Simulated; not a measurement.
**Eu: band-structure calculation**

Eu (Fm-3m, 1 atom in the cell), computed with DFT, PBEsol, PAW with the program's default frozen-core files, scalar-relativistic, spin-polarised.

The structure derives from a Materials Project entry. It belongs to a series of runs on one base structure; here: exchange couplings and spin waves by the force theorem, PAW files. Figures and captions count atoms from 1; the log counts them from 0 in places.

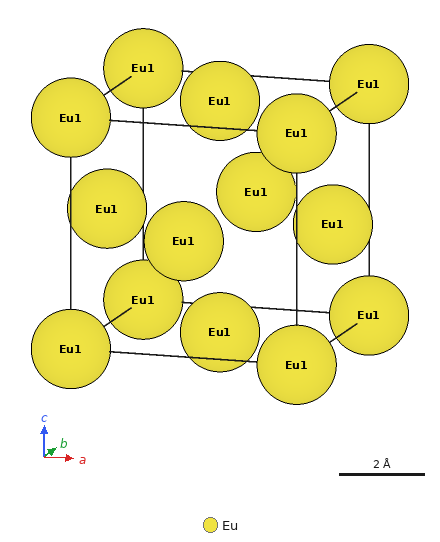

*The structure (spheres-only view of the cell 4 times as large as that of the calculation, set on its symmetry axes, seen slightly off an axis; atoms are numbered from 1 in the order of the input). An atom can appear more than once, as a periodic image.*

Results in brief:

```tsv
quantity	value
outcome	converged
space group (tolerance 0.01 Å)	Fm-3m (225)
electrons treated	17
free energy	−8664.4165 eV
Fermi energy	8.621 eV
net moment of the cell	7.49 μB
integrated absolute moment	7.49 μB
electronic character	metal
hardware	2 threads of Intel Xeon (Granite Rapids), 32 GiB of memory available, shared host
wall time	36 s (CPU time 68 s)
peak memory	1.6 GiB
```

The input:
```yaml
crystal:
  lattice:
    - [0.0, 2.7893026914, 2.7893026914]
    - [2.7893026914, 0.0, 2.7893026914]
    - [2.7893026914, 2.7893026914, 0.0]
  atoms:
    - { symbol: Eu, position: [0.0, 0.0, 0.0], spin: 7.2 }
magnetization:
  spin_polarized: true
kpoints:
  mp_grid: { grid: [10, 10, 10] }
  band_path:
    path:
      - [0.0, 0.0, 0.0]
      - [0.5, 0.0, 0.5]
      - [0.625, 0.25, 0.625]
      - [0.375, 0.375, 0.75]
      - [0.0, 0.0, 0.0]
      - [0.5, 0.5, 0.5]
      - [0.5, 0.25, 0.75]
      - [0.5, 0.0, 0.5]
    npoints: 8
scf:
  occupations: { method: fermi_dirac, width: 0.08 }
hamiltonian:
  xc: pbesol
  pseudopotentials: { kind: paw }
output:
  eigenvalues: false
  eigenstates:
    nscf_kmesh: { grid: [10, 10, 10] }
    top_band: c25
    exchange_couplings: { magnetic: [{ species: Eu }] }
  write_density: true
  write_potential: true
  elf: true
  volumetric_format: npy
```

Run as:
```bash
dft run input.yaml --threads 2 --pin off --max-ram 5120MiB --backend cpu --events-out ev --progress --plain --runs-dir out
```

The program's output:
```
Warning: where an SCF of this run starts from atoms to list the orders of its open shells, Eu (site 0, from 0) starts with 6.32 μB on its 4f shell and 0.68 μB on its 5d shell, in the place of the 7.20 μB that the deck gives it: its open shells can hold no more by Hund's first rule. To start from spheres of the given moment, type scf.initial_density.shell_occupations: []
settings of this run that can trade accuracy for cost: output.eigenvalues: false. Do not mix this run's numbers with those of runs without the same settings; the input reference describes each key
Engine: dft, x86_64-unknown-linux-gnu
Pseudopotentials: kind: paw
Pseudopotential: Eu, paw, valence charge 17, recommended cutoff 420 eV (normal), Eu.paw
Functional definition: PBEsol
  exchange = pbesol_x
  correlation = pbesol_c
Crystal: 1 atoms, lattice volume = 43.403 Å³
Basis set: ecut = 420 eV, 869 PW (Γ)
Bands: 17, of which v1, the nominal top of the filled ones, is band 9 counted from 1 (8 counted from 0)
Symmetry: 48 space group operations
Space group: Fm-3m (ITA 225), of the structure as read, at distance tolerance 3.5e-5 Å
Magnetic group: BNS 225.116 (UNI 1618), of the structure as read, at distance tolerance 3.5e-5 Å
k-points: 47 of 1000
Non-local potential: Eu, projectors of the file, l = 0: 3, l = 1: 2, l = 2: 2, l = 3: 3
PAW form: soft (Blöchl's): semilocal exchange-correlation on the pseudo side does not see the compensation charge
PAW frozen core: Eu, regenerated for the run's functional, and the local potential with it (the file was generated under x = pbe(κ = 0.804, μ = 0.2195149727645171), c = pbe(β = 0.06672455060314922))
PAW one-centre angular grid: Eu, 590 points (default); XC on 64 Gauss nodes
Initial density: superposition of atomic densities (chi_scale 0.1, normalization cell)
Starting moments: Σ|m| = 7.2 μB on 1 of 1 site
Initial wavefunctions: pseudopotential atomic-orbital guess
Functional: x = pbesol(κ = 0.804, μ = 0.12345679012345678), c = pbesol(β = 0.046)
iter 1 solved again at ethr=1.56e-3 eV; its pass at ethr=3.10e-3 eV (dr2=2.66e-1 eV) is discarded
SCF iter   1: F=—  HF=-8663.565296 eV  |F-HF|=—  |Δ(HF+E_count)|=         —  Δρ=4.43e-2 (↑4.43e-2 ↓1.89e-2)  dr2=2.69e-1  dr2_m=3.79e-1  M=7.242 μB ∫|m|=7.242 μB  β_m=0.30  ethr=1.56e-3  ⟨swp⟩=1.0  Hψ=9328  notcnv=0
Mixer restart at iter 1: flushing history
preconditioner: auto → Kerker (q_TF=auto, 2.334 Å⁻¹)  [metal: Δε(μ)=0.014 eV  Ē_g=11.871 eV  σ=0.080 eV  W_gap=0.04  n_scr=14 (ndim 8)  ℏωp=21.8 eV  f_vac=0.000  D(μ)=4.28/eV (n_scr^D=58)]
spin=Collinear: Kerker preconditioning applied to the charge; magnetization (m = ρ↑ − ρ↓) channel mixes plain (no charge-response kernel on spin).
SCF iter   2: F=—  HF=-8663.817307 eV  |F-HF|=—  |Δ(HF+E_count)|=   2.52e-1  Δρ=2.78e-2 (↑2.78e-2 ↓1.33e-2)  dr2=8.80e-2  dr2_m=1.61e-1  M=7.259 μB ∫|m|=7.259 μB  β_m=0.47  ethr=1.56e-3  ⟨swp⟩=3.2  Hψ=3203  notcnv=0
SCF iter   3: F=—  HF=-8664.156429 eV  |F-HF|=—  |Δ(HF+E_count)|=   3.39e-1  Δρ=1.53e-2 (↑1.53e-2 ↓4.23e-3)  dr2=5.74e-2  dr2_m=3.50e-2  M=7.347 μB ∫|m|=7.347 μB  β_m=0.70  ethr=5.18e-4  ⟨swp⟩=2.7  Hψ=3758  notcnv=0
SCF iter   4: F=—  HF=-8664.384788 eV  |F-HF|=—  |Δ(HF+E_count)|=   2.28e-1  Δρ=5.32e-3 (↑5.32e-3 ↓2.71e-3)  dr2=3.08e-2  dr2_m=1.68e-3  M=7.459 μB ∫|m|=7.459 μB  β_m=0.85  ethr=3.38e-4  ⟨swp⟩=3.0  Hψ=3847  notcnv=0
SCF iter   5: F=—  HF=-8664.415862 eV  |F-HF|=—  |Δ(HF+E_count)|=   3.11e-2  Δρ=8.69e-4 (↑8.32e-4 ↓8.69e-4)  dr2=1.50e-3  dr2_m=4.12e-5  M=7.491 μB ∫|m|=7.491 μB  β_m=0.93  ethr=1.81e-4  ⟨swp⟩=2.8  Hψ=3935  notcnv=0
SCF iter   6: F=—  HF=-8664.416451 eV  |F-HF|=—  |Δ(HF+E_count)|=   5.89e-4  Δρ=6.78e-4 (↑6.78e-4 ↓2.68e-4)  dr2=3.57e-4  dr2_m=5.32e-5  M=7.481 μB ∫|m|=7.481 μB  β_m=0.96  ethr=8.85e-6  ⟨swp⟩=2.0  Hψ=3014  notcnv=0
SCF iter   7: F=—  HF=-8664.416513 eV  |F-HF|=—  |Δ(HF+E_count)|=   6.21e-5  Δρ=8.49e-5 (↑8.49e-5 ↓4.89e-5)  dr2=3.10e-6  dr2_m=9.61e-7  M=7.483 μB ∫|m|=7.483 μB  β_m=0.98  ethr=2.10e-6  ⟨swp⟩=2.0  Hψ=2826  notcnv=0
SCF iter   8: F=—  HF=-8664.416517 eV  |F-HF|=—  |Δ(HF+E_count)|=   3.74e-6  Δρ=2.71e-5 (↑2.71e-5 ↓1.50e-5)  dr2=3.76e-7  dr2_m=9.41e-8  M=7.485 μB ∫|m|=7.485 μB  β_m=0.99  ethr=1.82e-8  ⟨swp⟩=2.1  Hψ=2453  notcnv=0
SCF iter   9: F=—  HF=-8664.416517 eV  |F-HF|=—  |Δ(HF+E_count)|=   1.74e-7  Δρ=2.33e-5 (↑2.33e-5 ↓4.34e-6)  dr2=2.20e-7  dr2_m=5.41e-8  M=7.485 μB ∫|m|=7.485 μB  β_m=1.00  ethr=2.21e-9  ⟨swp⟩=2.2  Hψ=2475  notcnv=0
SCF iter  10: F=—  HF=-8664.416517 eV  |F-HF|=—  |Δ(HF+E_count)|=   2.45e-7  Δρ=3.79e-6 (↑3.79e-6 ↓2.69e-6)  dr2=1.26e-8  dr2_m=1.94e-9  M=7.486 μB ∫|m|=7.486 μB  β_m=1.00  ethr=1.30e-9  ⟨swp⟩=2.0  Hψ=2364  notcnv=0
SCF iter  11: F=-8664.416517 eV  HF=-8664.416517 eV  |F-HF|=3.06e-8  |Δ(HF+E_count)|=   4.92e-8  Δρ=9.61e-6 (↑9.61e-6 ↓9.57e-7)  dr2=3.42e-8  dr2_m=9.77e-9  M=7.486 μB ∫|m|=7.486 μB  ethr=7.39e-11  ⟨swp⟩=1.9  Hψ=5735  notcnv=0
SCF 1 converged in 11 iterations: F = -8664.416517 eV  dr2 = 3.42e-8
  greatest PAW one-centre occupation: 1.001 electrons in one spin orbital (limit 2), on the Eu atom at site 0 (counted from 0), in its partial waves of l = 0
```

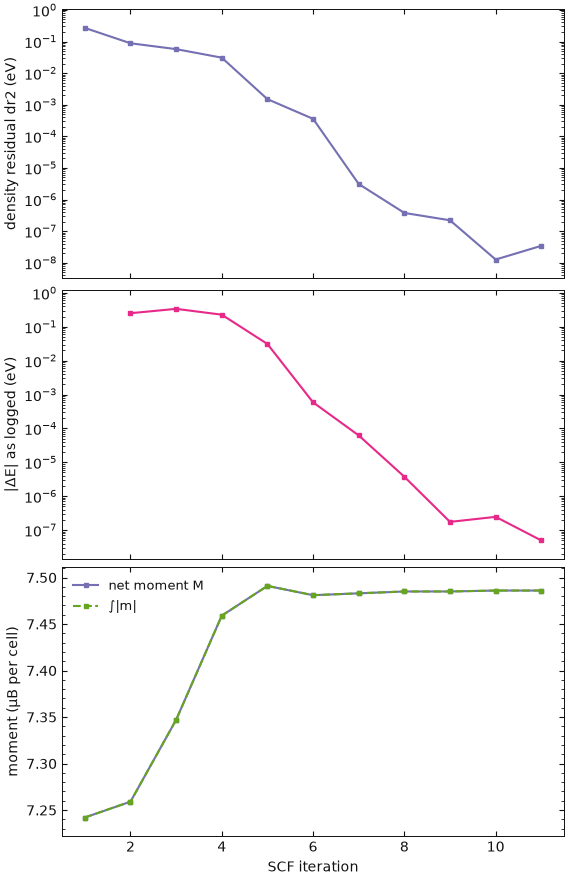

*Convergence of the self-consistent field: density residual dr2, size of the energy change and magnetic moment against the SCF iteration.*

The residual comes down, with one marked jump up, by a factor of about 2.5, at step 11. The net moment goes from 7.2 to 7.5 μB per cell.

```
NSCF: frozen V_eff on 57 k-points
NSCF: frozen V_eff on 47 k-points
Exchange couplings: 0 of 2 parts done
Exchange couplings: 1 of 2 parts done
Exchange couplings: 0 of 3 parts done
Exchange couplings: 1 of 3 parts done
Exchange couplings: 2 of 3 parts done
SCF converged after 11 iterations
Magnetization: 7.4855 μB (12.2428 up, 4.7572 down)
Absolute magnetization: 7.4855 μB (∫|ρ↑−ρ↓|, with the PAW one-centre terms)
Spin contamination: 0.0039 ħ² per cell (⟨S²⟩ above its minimum at these occupations)
Per-site moments (μB) at R_I (Å): [(7.171643914170844, 1.6271762494934332)]
Free energy (F): -8664.416517 eV
Harris-Foulkes:  -8664.416517 eV  (|F-HF|=3.06e-8)
Internal energy: -8664.375989 eV  (E = F + TS)
E sigma→0 (E₀):  -8664.396253 eV
Entropy (-TS):   -0.040528 eV (-40.528 meV/atom)
Fermi energy:    8.620786 eV
--- Per-component energies (eV) ---
  E_band       = -53.991000
  E_kinetic    = 350.451157
  E_local      = -2182.558501  (includes V_loc(G=0)·N_el)
  E_nonlocal   = 475.605416
  E_hartree    = 863.561462
  E_xc         = -174.825609
  E_vxc        = -200.876387  (∫ρ·V_xc dr)
  E_paw        = -6287.101574  (= ΣΔE_a)
  E_vpaw       = -223.745971  (= ΣTr[D̂ρ^β])
  E_aug_tail   = -0.000000  (compensation charges beyond the density's cutoff)
  E_ewald      = -1710.095172
  E_core_change = 0.586831  (= ΣΔE_core)
  E_smearing   = -0.040528  (= −TS)
  E_closure    = 0.000000  (closes the sum)
  Σ components = -8664.416517   (vs F -8664.416517, Δ=0.00e0)
--- Band table (eV; the first three rows and the last of 94) ---
  k-point 0 ↑: bands = ["-32.9566", "-11.5188", "-11.5188", "-11.5188", "4.2665", "8.0072", "8.1153", "8.1153", "8.1153", "8.2356", "8.2356", "8.2356", "10.3840", "10.3840", "10.3840", "12.2329", "12.2329"]
  k-point 1 ↑: bands = ["-32.9540", "-11.5592", "-11.5241", "-11.5241", "4.4774", "8.0068", "8.1095", "8.1221", "8.1221", "8.2163", "8.2163", "8.2361", "10.1725", "10.4944", "10.4944", "12.1311", "12.1311"]
  k-point 2 ↑: bands = ["-32.9470", "-11.6628", "-11.5378", "-11.5378", "5.0627", "8.0102", "8.0946", "8.1383", "8.1383", "8.1785", "8.1785", "8.2373", "9.7211", "10.6522", "10.6522", "12.0851", "12.0851"]
  k-point 46 ↓: bands = ["-29.7900", "-9.4698", "-9.3795", "-9.2826", "8.8484", "9.6930", "10.3458", "11.6684", "12.6737", "12.7083", "12.8836", "12.9122", "12.9197", "12.9510", "13.3969", "15.4780", "16.2567"]
settings of this run that can trade accuracy for cost: output.eigenvalues: false. Do not mix this run's numbers with those of runs without the same settings; the input reference describes each key
```

File magnons.tsv:
```
# q_1	q_2	q_3	n_points	least_cost_mev	mode	energy_mev	sense
# format = dft-magnons/1
# nscf_kmesh_grid = 10 10 10
# whole_turn_by_bands_mev = 9.597713538215976e1
# magnetic_atoms = 0
# least_rotation_mev = -2.165796928186629e0
# least_rotation_q_frac = 0e0 1e-1 1e-1
# least_rotation_pattern = 1e0 0e0
# note: adiabatic spin waves of the exchange couplings about the run's collinear state, of constrained moments with all else relaxed: they have no damping
# note: a mode of negative energy, and a least rotation of negative cost, lower the energy; a least rotation whose cost is no more in size than whole_turn_by_bands_mev is, what the bands leave out of a rotation of all moments alike, tells no sign: more bands can change it
# note: a state is told as not the lowest, and moments of both senses as without energies, where a rotation lowers a cell's energy by 1e-3 meV and more; a least cost beside nought is told as it is
# note: least_cost_mev and a least rotation's cost are a cell's, for displacements of the directions whose squares average 1: where least_rotation_mev is negative, by these couplings no turn of the moments that repeats with the mesh's period, small or not, lowers the energy by more, and none that keeps the crystal's by more than a negative least_rotation_in_cell_mev
# note: sense is 1 where a mode precesses as a ferromagnet's do whose moments point up; a mode without a moment has no finite energy, and no row
# note: a wavevector without energies has one row, of the mode 0 and the energy nan: of a least cost under -1e-3 meV where a rotation lowers the energy of moments of both senses, else where rotations cost nothing and a moment is nought
# note: lowest_turn_in_cell_mev and its directions, where a rotation of the cell's own lowers the energy so, are those of the cell's moments that these couplings favour over all that were found from the run's state: the energy less the state's and each of the magnetic_atoms' directions, the axis of the spins the third
# note: a least rotation's pattern is the displacement of each of the magnetic_atoms' directions in the home cell, its real and its imaginary part
# note: magnetic_atoms are places in the list of atoms, from 0
0e0	0e0	0e0	1	0e0	1	0e0	1
0e0	0e0	1e-1	8	-1.1822583584182174e0	1	-6.319633881320931e-1	1
0e0	0e0	2e-1	8	1.72572318268948e0	1	9.224666180154435e-1	1
0e0	0e0	3e-1	8	1.629533682725992e1	1	8.710495636408073e0	1
0e0	0e0	4e-1	8	3.46758687630763e1	1	1.853560971161737e1	1
0e0	0e0	-5e-1	4	4.4146958034129284e1	1	2.3598277801394456e1	1
0e0	1e-1	1e-1	6	-2.165796928186629e0	1	-1.157703267646284e0	1
0e0	1e-1	2e-1	24	-3.111771652511211e-1	1	-1.6633638008239307e-1	1
0e0	1e-1	3e-1	24	1.2672014862993468e1	1	6.773688162367569e0	1
0e0	1e-1	4e-1	24	3.1251250984460132e1	1	1.670501740578053e1	1
0e0	1e-1	-5e-1	24	4.410412207954436e1	1	2.3575380306273697e1	1
0e0	1e-1	-4e-1	24	4.098756807687955e1	1	2.1909460152022625e1	1
0e0	1e-1	-3.0000000000000004e-1	24	2.5197589473686744e1	1	1.346909827548847e1	1
0e0	1e-1	-1.9999999999999996e-1	24	8.046655048110532e0	1	4.301252218794028e0	1
0e0	1e-1	-9.999999999999998e-2	12	-9.801669915542183e-1	1	-5.239376389324918e-1	1
0e0	2e-1	2e-1	6	8.565716438985183e-1	1	4.5787108579231095e-1	1
0e0	2e-1	3e-1	24	1.2899974581500144e1	1	6.895541558488079e0	1
0e0	2e-1	4e-1	24	3.161226256459503e1	1	1.6897992232063185e1	1
0e0	2e-1	-5e-1	24	4.6316446821659106e1	1	2.475795451242765e1	1
0e0	2e-1	-4e-1	24	4.76603241449456e1	1	2.547630956605087e1	1
0e0	2e-1	-3.0000000000000004e-1	24	3.62341203300509e1	1	1.9368556193082675e1	1
0e0	2e-1	-1.9999999999999996e-1	12	2.073874107071159e1	1	1.1085669201929948e1	1
0e0	3e-1	3e-1	6	2.1002830069731914e1	1	1.1226835113256294e1	1
0e0	3e-1	4e-1	24	3.8308311823281905e1	1	2.0477292768606503e1	1
0e0	3e-1	-5e-1	24	5.282097433694119e1	1	2.8234879177401748e1	1
0e0	3e-1	-4e-1	24	5.670186590017477e1	1	3.0309367688149713e1	1
0e0	3e-1	-3.0000000000000004e-1	12	4.766057073543969e1	1	2.5476441378326093e1	1
0e0	4e-1	4e-1	6	5.099097614909994e1	1	2.7256673485871634e1	1
0e0	4e-1	-5e-1	24	6.123384510851607e1	1	3.273188804087488e1	1
0e0	4e-1	-4e-1	12	6.305002187130193e1	1	3.3702705639485515e1	1
0e0	-5e-1	-5e-1	3	6.506269386076488e1	1	3.477855763122895e1	1
1e-1	2e-1	3e-1	24	7.3651045930531875e0	1	3.9369368120184083e0	1
1e-1	2e-1	4e-1	48	2.338379170303527e1	1	1.2499552341331613e1	1
1e-1	2e-1	-5e-1	48	3.9960197254111804e1	1	2.1360290216871544e1	1
1e-1	2e-1	-4e-1	24	4.752401254726697e1	1	2.5403445679323145e1	1
1e-1	3e-1	4e-1	24	2.7087479141269935e1	1	1.44793183082059e1	1
1e-1	3e-1	-5e-1	48	4.340447387796242e1	1	2.320139094529864e1	1
1e-1	3e-1	-4e-1	48	5.351242522805901e1	1	2.86044867549387e1	1
1e-1	3e-1	-3.0000000000000004e-1	48	4.983731492752701e1	1	2.6639996387206597e1	1
1e-1	3e-1	-1.9999999999999996e-1	24	3.71972301963287e1	1	1.988337613062213e1	1
1e-1	4e-1	-5e-1	24	5.211763185452646e1	1	2.7858915078658775e1	1
1e-1	4e-1	-4e-1	48	6.083408017527501e1	1	3.251819802983074e1	1
1e-1	4e-1	-3.0000000000000004e-1	24	5.935299072084908e1	1	3.1726497719081376e1	1
1e-1	-5e-1	-4e-1	12	6.458153577091875e1	1	3.452135979073903e1	1
2e-1	4e-1	-4e-1	24	5.516904356755314e1	1	2.9490014128218753e1	1
2e-1	4e-1	-3.0000000000000004e-1	24	6.0668826668646794e1	1	3.242986355944542e1	1
2e-1	-5e-1	-3.0000000000000004e-1	12	6.402660196390613e1	1	3.422472594047136e1	1
```

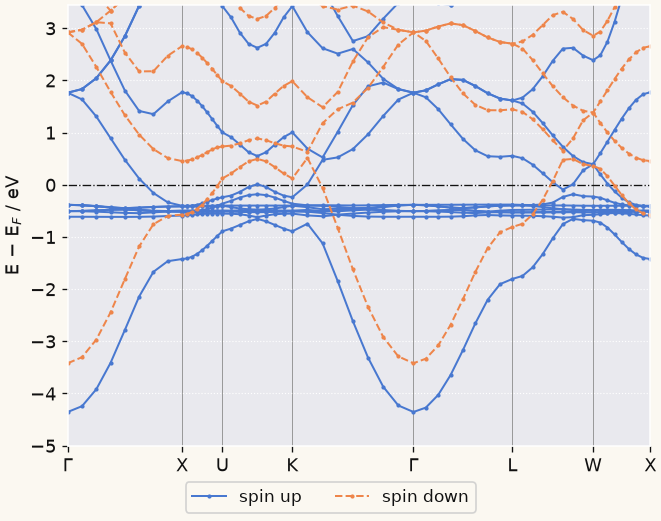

*Band structure along Γ–X–U–K–Γ–L–W–X, with energies from the Fermi level.*

Bands cross the Fermi level: a metal at this level of theory.

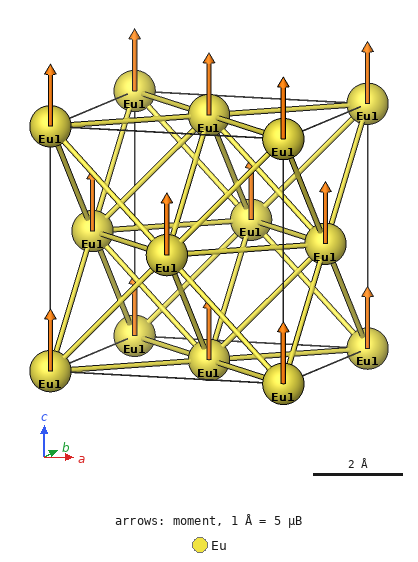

*Magnetic moments of the sites as orange arrows (ball-and-stick view of the cell 4 times as large as that of the calculation, set on its symmetry axes, seen slightly off an axis; atoms are numbered from 1 in the order of the input); small moments hardly show. The run is collinear, so the axis drawn is arbitrary.*

Site moments: Eu1 (7.17 μB). They are counted near the atoms and needn't add up to the moment of the cell.

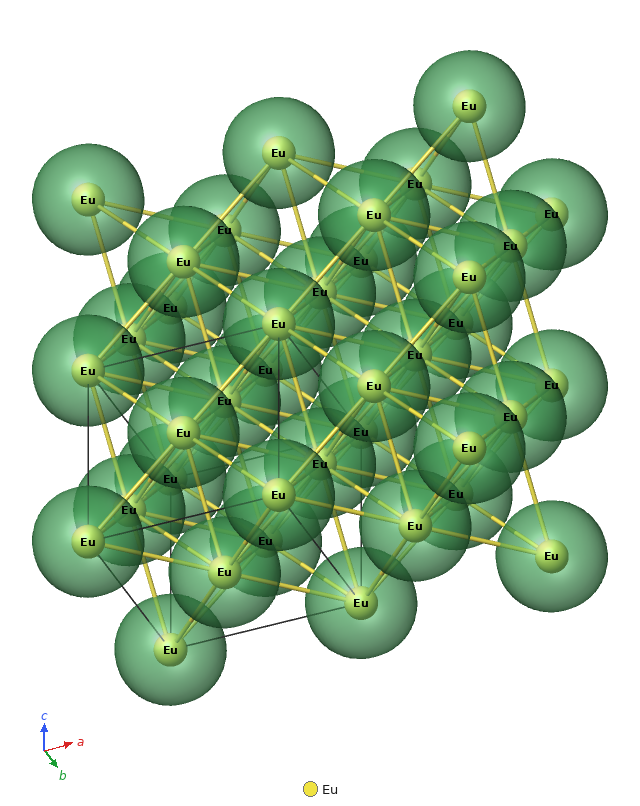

*Isosurface of the valence pseudo-density at 0.1 e/Å³ (green), seen at an oblique angle. Sticks mark near contacts. The outline is the cell set on symmetry axes.*

At this value the density breaks into separate islands; it holds about 90 % of the electrons treated as valence (semicore included). It is pinched off along the Eu–Eu (3.94 Å) contacts. On the grid the lowest density along these lines, outside the cores, is 0.06 e/Å³ (Eu–Eu, 3.94 Å). The plotted fields are those of the smooth pseudo-waves, so they aren't physical inside the PAW spheres.

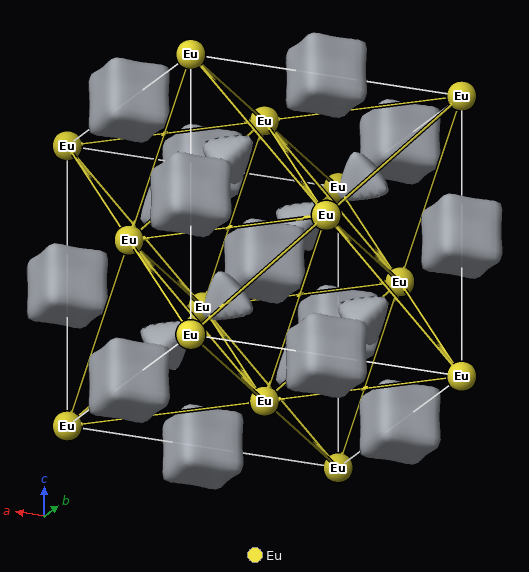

*Isosurface of the electron localisation function at 0.45 (grey), seen at an oblique angle. Core shells and regions of very low density are left out. Sticks mark near contacts. The outline is the cell set on symmetry axes.*

Values along some short contacts: Eu–Eu (3.94 Å): the ELF is about 0.20 at the midpoint; no shared electron pair.
